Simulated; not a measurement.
Rh

Input file:

```
crystal:
  lattice:
    - [0.0, -3.028604959, 3.028604959]
    - [3.028604959, -3.028604959, 0.0]
    - [3.028604959, 0.0, 3.028604959]
  atoms:
    - { symbol: Rh, position: [0.0, 0.0, 0.0] }
    - { symbol: Rh, position: [0.25, 0.25, 0.25] }
    - { symbol: Rh, position: [0.5, 0.5, 0.5] }
    - { symbol: Rh, position: [0.75, 0.75, 0.75] }
basis:
  ecutwfc: 420
kpoints:
  mp_grid: { grid: [12, 12, 12] }
hamiltonian:
  xc: pbesol
scf:
  occupations: { method: gaussian, width: 0.1 }
output:
  forces: true
  stress: true
  eigenvalues: true
  write_density: true
  write_potential: true
  elf: true
  volumetric_format: npy
relax:
  adjacent_minimum: "off"
  f_tol: 0.015
  max_steps: 60
  cell: { stress_tol: 0.15 }
```

Launched as:

```sh
dft run input.yaml --threads 1 --pin off --max-ram 2560MiB --backend cpu --events-out ev --progress --plain --runs-dir out
```

The fields are those of the relaxed geometry.

Space group Im-3m; a cell that goes back to a database of computed crystals (as listed there, or changed since), not necessarily the ambient phase; computed without spin polarisation.

Theory: DFT PBEsol, scalar-relativistic, plane waves, PAW.

> What can the converged valence pseudo-density and electron localisation function tell about the bonding?

Rh–Rh (2.62 Å): ρ is about 0.4 e/Å³ halfway; the ELF is about 0.25 at the midpoint; no localised pair shows between them.

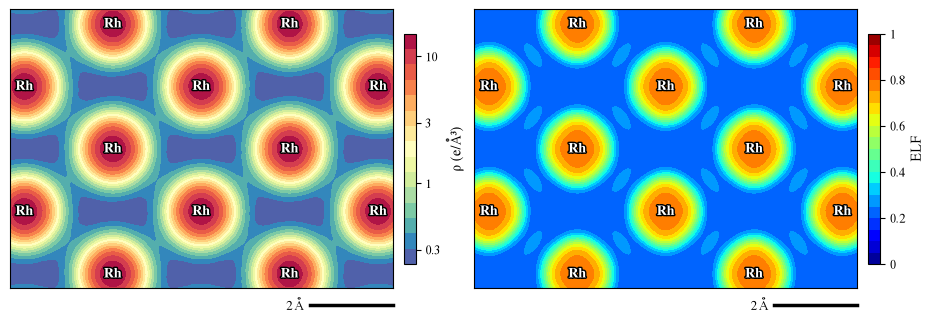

Computed valence pseudo-density and electron localisation function on the (011̄) plane of the calculation cell, in this order. 

The density is the valence pseudo-density of a PAW calculation; it isn't the true density close to the nuclei.

Cost: the PBEsol cell relaxation behind this (4 atoms in its input) took 33 s of wall time on one thread of Arm Neoverse N1, with a peak memory of 0.4 GiB. The host was shared, so the time is rough. The program was a development build.
